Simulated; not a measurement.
## Two runs on La2NiO4

System: La2NiO4 (I4/mmm, 7 atoms in the cell).
Method of the first run: DFT, r2SCAN, plane waves, PAW, spin-polarised.

The structure derives from an entry of the Crystallography Open Database. Text and figures count atoms from 1; the logs count them from 0 in places.

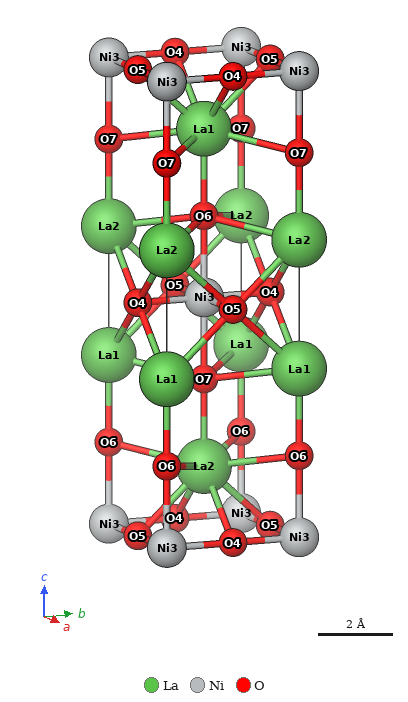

The input geometry (ball-and-stick view of the cell 2 times as large as that of the calculation, set on its symmetry axes, seen slightly off an axis; atoms are numbered from 1 in the order of the input).

### Input file, the first run
```yaml
crystal:
  lattice:
    - [-1.96385842, 1.96385842, 6.4477229]
    - [1.96385842, -1.96385842, 6.4477229]
    - [1.96385842, 1.96385842, -6.4477229]
  atoms:
    - { symbol: La, position: [0.3618, 0.3618, 0.0] }
    - { symbol: La, position: [0.6382, 0.6382, 0.0] }
    - { symbol: Ni, position: [0.0, 0.0, 0.0], spin: 1.6 }
    - { symbol: O, position: [0.5, 0.0, 0.5] }
    - { symbol: O, position: [0.0, 0.5, 0.5] }
    - { symbol: O, position: [0.175, 0.175, 0.0] }
    - { symbol: O, position: [0.825, 0.825, 0.0] }
kpoints:
  mp_grid: { grid: [6, 6, 6], shift: [0, 0, 0] }
magnetization:
  spin_polarized: true
scf:
  occupations: { method: fermi_dirac, width: 0.0252 }
  initial_density: { chi_scale: 0.3 }
hamiltonian:
  pseudopotentials: { kind: paw }
  xc: r2scan
basis:
  ecutwfc: 500
output:
  forces: true
  stress: true
  eigenvalues: true
```

Command:
```bash
dft run input.yaml --threads 1 --pin off --max-ram 2560MiB --backend cpu --events-out ev --progress --plain --runs-dir out
```

Hardware: 1 thread of Intel Xeon (Granite Rapids), 64 GiB of memory available, shared host.

### Output, shortened to warnings, some set-up lines, iterations and results (the first run)
```
Basis set: ecut = 500 eV, 2495 PW (Γ), FFT grids on a1+a3, a2+a3, a3, exchange–correlation on 120×120×216 points (64 copies of the dense FFT grid, shifted against one another)
Symmetry: 16 space group operations
k-points: 30 of 216
Initial density: superposition of atomic densities (chi_scale 0.3, normalization cell, long waves kept (reshape's long-wave potential 0.22 eV rms))
[...]
SCF iter   1: F=—  HF=-20794.497935 eV  |F-HF|=—  |Δ(HF+E_count)|=         —  Δρ=6.70e-1 (↑6.70e-1 ↓6.38e-1)  dr2=2.43e3  dr2_τ=7.39e0  dr2_m=5.52e-1  M=1.743 μB ∫|m|=2.001 …
SCF iter   2: F=—  HF=-20677.448174 eV  |F-HF|=—  |Δ(HF+E_count)|=    1.17e2  Δρ=1.56e-1 (↑1.56e-1 ↓1.21e-1)  dr2=5.75e1  dr2_τ=7.71e0  dr2_m=5.04e-1  M=1.500 μB ∫|m|=1.566 …
SCF iter   3: F=—  HF=-20673.643198 eV  |F-HF|=—  |Δ(HF+E_count)|=    3.80e0  Δρ=1.06e-1 (↑1.06e-1 ↓9.92e-2)  dr2=3.15e1  dr2_τ=1.53e-1  dr2_m=8.32e-2  M=1.643 μB ∫|m|=1.693 …
SCF iter   4: F=—  HF=-20665.768368 eV  |F-HF|=—  |Δ(HF+E_count)|=    7.87e0  Δρ=6.69e-2 (↑6.69e-2 ↓6.47e-2)  dr2=1.33e1  dr2_τ=3.94e-2  dr2_m=2.31e-3  M=1.724 μB ∫|m|=1.786 …
SCF iter   5: F=—  HF=-20659.170565 eV  |F-HF|=—  |Δ(HF+E_count)|=    6.60e0  Δρ=1.86e-2 (↑1.64e-2 ↓1.86e-2)  dr2=7.14e-1  dr2_τ=7.29e-3  dr2_m=2.03e-2  M=1.958 μB ∫|m|=2.026 …
[... 8 lines ...]
SCF iter  14: F=—  HF=-20658.950603 eV  |F-HF|=—  |Δ(HF+E_count)|=   7.69e-6  Δρ=3.08e-5 (↑3.08e-5 ↓3.06e-5)  dr2=2.44e-6  dr2_τ=1.95e-8  dr2_m=5.23e-9  M=1.972 μB ∫|m|=2.053 …
SCF iter  15: F=—  HF=-20658.950604 eV  |F-HF|=—  |Δ(HF+E_count)|=   9.65e-7  Δρ=1.10e-5 (↑9.18e-6 ↓1.10e-5)  dr2=1.65e-7  dr2_τ=2.11e-9  dr2_m=2.12e-9  M=1.972 μB ∫|m|=2.053 …
SCF iter  16: F=—  HF=-20658.950605 eV  |F-HF|=—  |Δ(HF+E_count)|=   2.56e-7  Δρ=5.67e-6 (↑5.51e-6 ↓5.67e-6)  dr2=5.89e-8  dr2_τ=5.13e-10  dr2_m=1.86e-10  M=1.972 μB …
SCF iter  17: F=-20658.950605 eV  HF=-20658.950605 eV  |F-HF|=7.89e-9  |Δ(HF+E_count)|=   1.45e-7  Δρ=3.66e-6 (↑3.62e-6 ↓3.66e-6)  dr2=3.11e-8  dr2_τ=1.30e-10  dr2_m=1.30e-10 …
SCF 1 converged in 17 iterations: F = -20658.950605 eV  dr2 = 3.11e-8
the search or the solves at the SCF's close seem to have found levels that the self-consistency loop had missed (the run counts 1). By its estimate they hold under 1e-12 electrons; where the run keeps them, the occupations were computed again with them
this state was not tested for a lower state beside it, because the mixer in use, unlike msr1, does not test its closes by its own steps (another_mixer; see scf.mixing.algorithm and scf.lower_state_search)
SCF converged after 17 iterations
Magnetization: 1.9723 μB (32.9861 up, 31.0139 down)
Absolute magnetization: 2.0538 μB (∫|ρ↑−ρ↓|, with the PAW one-centre terms)
Spin contamination: 0.0064 ħ² per cell (⟨S²⟩ above its minimum at these occupations)
Per-site moments (μB) at R_I (Å): [(0.0004879195482239722, 0.9936585761190002), (0.0004879195482240414, 0.9936585761189997), (1.6094269601117863, 0.81009159825), (0.09060288380700314, 0.81009159825), (0.09060288380700288, 0.81009159825), (0.06265203930491678, 0.9308899936875), (0.06265203930491714, …
Free energy (F): -20658.950605 eV
Harris-Foulkes:  -20658.950605 eV  (|F-HF|=7.89e-9)
Internal energy: -20658.950570 eV  (E = F + TS)
E sigma→0 (E₀):  -20658.950587 eV
Entropy (-TS):   -0.000035 eV (-0.005 meV/atom)
Fermi energy:    13.410744 eV
--- Per-component energies (eV) ---
  E_band       = -414.323440
  E_kinetic    = 1357.819507
  E_local      = -7399.525373  (includes V_loc(G=0)·N_el)
  E_nonlocal   = 1024.649023
  E_hartree    = 3122.089418
  E_xc         = -636.442857
  E_vxc        = -858.782143  (∫ρ·V_xc dr)
  E_paw        = -13160.653096  (= ΣΔE_a)
  E_vpaw       = -834.097368  (= ΣTr[D̂ρ^β])
  E_aug_tail   = 0.004434  (compensation charges beyond the density's cutoff)
  E_vtau       = 51.412875  (kinetic-family band-sum trace: ∫τ·v_τ [+ j·A + Jᵃ·Aᵃ] dr)
  E_ewald      = -4966.600818
  E_core_change = -0.290807  (= ΣΔE_core)
  E_smearing   = -0.000035  (= −TS)
  E_closure    = 0.000000  (closes the sum)
  Σ components = -20658.950605   (vs F -20658.950605, Δ=0.00e0)
--- Forces (eV/Å), atoms counted from 1 ---
  atom   1  La     0.00000000     0.00000000     0.62645727
  atom   2  La     0.00000000     0.00000000    -0.62645727
  atom   3  Ni    -0.00000000     0.00000000     0.00000000
  atom   4  O      0.00000000     0.00000000     0.00000000
  atom   5  O      0.00000000     0.00000000     0.00000000
  atom   6  O      0.00000000     0.00000000     0.42354425
  atom   7  O      0.00000000     0.00000000    -0.42354425
  max |Σ_I F_I| component: 5.55e-17 eV/Å
--- Stress (GPa, compression-positive) ---
       -7.145470      -0.000000       0.000000
       -0.000000      -7.145470      -0.000000
        0.000000       0.000000     -10.443852
[...]
```

For the second run the input was changed thus:
```diff
-  initial_density: { chi_scale: 0.3 }
+  write_density: true
+  write_potential: true
+  elf: true
+  volumetric_format: npy
```

What does this change do to the results?

Both reach the same energy, so the change doesn't alter the result. The SCF takes 18 iterations against 17.

### Output, shortened to warnings, some set-up lines, iterations and results (the second run)
```
Basis set: ecut = 500 eV, 2495 PW (Γ), FFT grids on a1−a2, a2, a1+a3, exchange–correlation on 180×216×120 points (64 copies of the dense FFT grid, shifted against one another)
Symmetry: 16 space group operations
k-points: 30 of 216
Initial density: superposition of atomic densities (chi_scale 0.1, normalization cell, long waves kept (reshape's long-wave potential 0.08 eV rms))
[...]
SCF iter   1: F=—  HF=-20656.258140 eV  |F-HF|=—  |Δ(HF+E_count)|=         —  Δρ=5.41e-2 (↑3.85e-2 ↓5.41e-2)  dr2=4.31e0  dr2_τ=2.16e-2  dr2_m=2.40e-1  M=1.529 μB ∫|m|=1.571 …
SCF iter   2: F=—  HF=-20657.619243 eV  |F-HF|=—  |Δ(HF+E_count)|=    1.36e0  Δρ=2.53e-2 (↑2.53e-2 ↓2.50e-2)  dr2=9.07e-1  dr2_τ=2.14e-2  dr2_m=1.31e-1  M=1.786 μB ∫|m|=1.850 …
SCF iter   3: F=—  HF=-20658.183786 eV  |F-HF|=—  |Δ(HF+E_count)|=   5.65e-1  Δρ=1.55e-2 (↑1.55e-2 ↓1.48e-2)  dr2=4.59e-1  dr2_τ=6.81e-3  dr2_m=1.10e-2  M=1.948 μB ∫|m|=2.016 …
SCF iter   4: F=—  HF=-20658.677728 eV  |F-HF|=—  |Δ(HF+E_count)|=   4.94e-1  Δρ=8.97e-3 (↑8.47e-3 ↓8.97e-3)  dr2=1.81e-1  dr2_τ=2.88e-3  dr2_m=1.10e-2  M=1.972 μB ∫|m|=2.049 …
SCF iter   5: F=—  HF=-20658.940655 eV  |F-HF|=—  |Δ(HF+E_count)|=         —  Δρ=4.03e-3 (↑3.71e-3 ↓4.03e-3)  dr2=4.23e-2  dr2_τ=3.26e-4  dr2_m=4.53e-3  M=1.972 μB ∫|m|=2.053 …
[... 9 lines ...]
SCF iter  15: F=—  HF=-20658.950604 eV  |F-HF|=—  |Δ(HF+E_count)|=   2.84e-7  Δρ=1.71e-5 (↑1.47e-5 ↓1.71e-5)  dr2=5.07e-7  dr2_τ=5.59e-9  dr2_m=1.23e-8  M=1.972 μB ∫|m|=2.054 …
SCF iter  16: F=—  HF=-20658.950604 eV  |F-HF|=—  |Δ(HF+E_count)|=   7.12e-7  Δρ=1.08e-5 (↑1.05e-5 ↓1.08e-5)  dr2=2.21e-7  dr2_τ=1.97e-9  dr2_m=2.15e-9  M=1.972 μB ∫|m|=2.054 …
SCF iter  17: F=—  HF=-20658.950605 eV  |F-HF|=—  |Δ(HF+E_count)|=   3.53e-7  Δρ=3.72e-6 (↑3.72e-6 ↓3.01e-6)  dr2=2.90e-8  dr2_τ=4.34e-10  dr2_m=1.52e-9  M=1.972 μB …
SCF iter  18: F=-20658.950605 eV  HF=-20658.950605 eV  |F-HF|=1.78e-8  |Δ(HF+E_count)|=   1.85e-8  Δρ=2.30e-6 (↑2.30e-6 ↓2.14e-6)  dr2=9.39e-9  dr2_τ=1.58e-10  dr2_m=8.45e-11 …
SCF 1 converged in 18 iterations: F = -20658.950605 eV  dr2 = 9.39e-9
this state was not tested for a lower state beside it, because the mixer in use, unlike msr1, does not test its closes by its own steps (another_mixer; see scf.mixing.algorithm and scf.lower_state_search)
SCF converged after 18 iterations
Magnetization: 1.9723 μB (32.9861 up, 31.0139 down)
Absolute magnetization: 2.0539 μB (∫|ρ↑−ρ↓|, with the PAW one-centre terms)
Spin contamination: 0.0064 ħ² per cell (⟨S²⟩ above its minimum at these occupations)
Per-site moments (μB) at R_I (Å): [(0.0004880652350326281, 0.9936585761190002), (0.00048806523503247605, 0.9936585761189997), (1.6094257877625653, 0.81009159825), (0.09060398557157709, 0.81009159825), (0.09060398557157676, 0.81009159825), (0.06265344908887795, 0.9308899936875), (0.062653449088878, …
Free energy (F): -20658.950605 eV
Harris-Foulkes:  -20658.950605 eV  (|F-HF|=1.78e-8)
Internal energy: -20658.950570 eV  (E = F + TS)
E sigma→0 (E₀):  -20658.950587 eV
Entropy (-TS):   -0.000035 eV (-0.005 meV/atom)
Fermi energy:    13.410698 eV
--- Per-component energies (eV) ---
  E_band       = -414.325798
  E_kinetic    = 1357.819458
  E_local      = -7399.533654  (includes V_loc(G=0)·N_el)
  E_nonlocal   = 1024.650760
  E_hartree    = 3122.096587
  E_xc         = -636.442754
  E_vxc        = -858.781988  (∫ρ·V_xc dr)
  E_paw        = -13160.653775  (= ΣΔE_a)
  E_vpaw       = -834.093237  (= ΣTr[D̂ρ^β])
  E_aug_tail   = 0.004434  (compensation charges beyond the density's cutoff)
  E_vtau       = 51.412869  (kinetic-family band-sum trace: ∫τ·v_τ [+ j·A + Jᵃ·Aᵃ] dr)
  E_ewald      = -4966.600818
  E_core_change = -0.290807  (= ΣΔE_core)
  E_smearing   = -0.000035  (= −TS)
  E_closure    = 0.000000  (closes the sum)
  Σ components = -20658.950605   (vs F -20658.950605, Δ=0.00e0)
--- Forces (eV/Å), atoms counted from 1 ---
  atom   1  La    -0.00000000    -0.00000000     0.62661797
  atom   2  La     0.00000000     0.00000000    -0.62661797
  atom   3  Ni    -0.00000000     0.00000000     0.00000000
  atom   4  O      0.00000000     0.00000000     0.00000000
  atom   5  O      0.00000000    -0.00000000     0.00000000
  atom   6  O     -0.00000000     0.00000000     0.42357478
  atom   7  O      0.00000000     0.00000000    -0.42357478
  max |Σ_I F_I| component: 4.34e-19 eV/Å
--- Stress (GPa, compression-positive) ---
       -7.145076       0.000000       0.000000
        0.000000      -7.145076      -0.000000
        0.000000      -0.000000     -10.443383
  P = ⅓ Tr σ = -8.2445 GPa (-82.445 kbar)
```

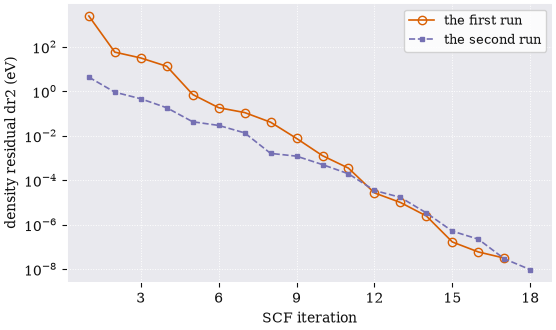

Convergence of the two runs: density residual dr2 against the SCF iteration. The first run takes 17 iterations in all, and the second run takes 18.

### The two runs side by side

```tsv
quantity	the first run	the second run
outcome	converged	converged
free energy per atom (eV)	−2951.2787	−2951.2787
net moment of the cell (μB)	1.97	1.97
absolute moment of the cell (μB)	2.05	2.05
pressure (GPa)	−8.24	−8.24
largest force (eV/Å)	0.626	0.627
SCF iterations	17	18
irreducible k-points	30	30
plane waves at Γ	2495	2495
wall time (shared host)	38 s	37 s
```

For both runs: Warnings: no lower state was ruled out. The cell is under a tension of 8.2 GPa at this level, so it is not at its volume of zero pressure.
